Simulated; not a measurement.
## ReW$_{15}$S$_{32}$ (charge +1): single-point calculation (part 3 of 3)

ReW$_{15}$S$_{32}$ (defect cell, 48 atoms in the cell, total charge +1); DFT, PBE, dispersion d3bj, plane waves, PAW, Ueff = -5 eV on W d, spin-polarised; cutoff 420 eV, 2×2×2 k-mesh, Gaussian smearing of 0.01 eV, collinear spins. The structure derives from a Materials Project entry. Some settings of this run were made unusual or wrong on purpose.

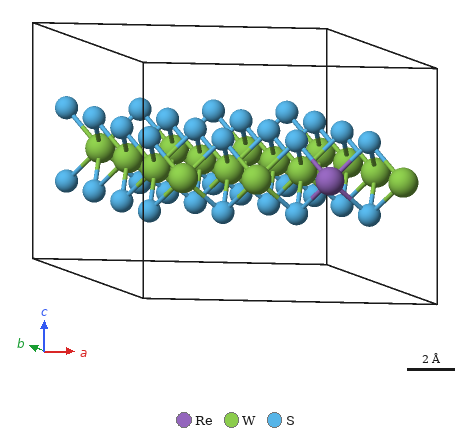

The structure as given in the input (ball-and-stick view of the cell of the calculation, with the vacuum cut short, seen slightly off an axis). An atom can appear more than once, as a periodic image.

Outcome

```csv
quantity,value
outcome,converged
electrons treated,416
free energy,−195654.2429 eV
Fermi energy,0.710 eV
gap on the k-point mesh,1.84 eV
net moment of the cell,0.00 μB
integrated absolute moment,0.00 μB
largest force (length of the vector),0.028 eV/Å
hardware,"4 threads of Intel Xeon (Sapphire Rapids), 32 GiB of memory available, shared host"
wall time,2.5 min (CPU time 9.7 min)
peak memory,8.4 GiB
```

What went wrong

The input was spoiled on purpose: an enormous or negative U (`hamiltonian.hubbard`). Such a U lies far outside the physical range. The program still converged; that alone doesn't make its numbers results for the intended system. Notes on the run: starting moments were lost or changed. The cell is charged and computed with a neutralising background, so its energy and pressure depend on the cell and aren't those of a real crystal.
